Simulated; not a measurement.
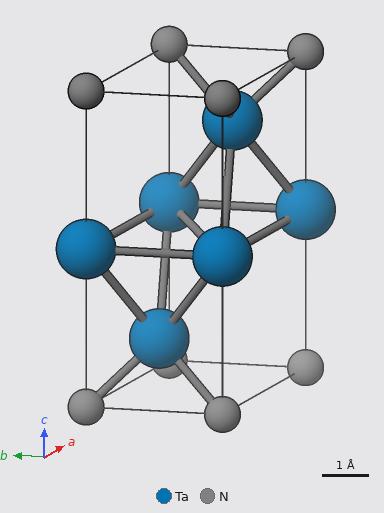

A ball-and-stick picture of a crystal structure, seen from a general direction. The parallelepiped is the conventional unit cell.

Ta₃N, space group P-3m1 (No. 164), a = 2.99 Å, b = 2.99 Å, c = 7.60 Å, α = 90.00°, β = 90.00°, γ = 120.00°.

Method used: DFT r2SCAN, scalar-relativistic, plane waves, PAW. It ran with wavefunction cutoff 500 eV, a 24×24×8 grid in reciprocal space, Gaussian smearing of 0.15 eV, no spin polarisation.

Is the electronic structure metallic or gapped?

Answer. No gap: in this calculation bands cross the Fermi level.

What pressure does the calculation give for this cell?

Answer. The computed pressure is 0.0 GPa, close to zero.

Its origin is a structure listed in the Materials Project. Earlier steps of the study, as a rule a relaxation of our own, may have changed the cell and positions, so they can lie some per cent off the listed ones. It was run through an electronic-structure code as a DFT input.

Timing: the r2SCAN single point behind this (4 atoms in its input) took 2.1 min (wall time) on one thread of Intel Xeon at 2.5 GHz (Skylake/Cascade Lake), with a peak memory of 1 GiB. The host was shared, and the program was a development build.
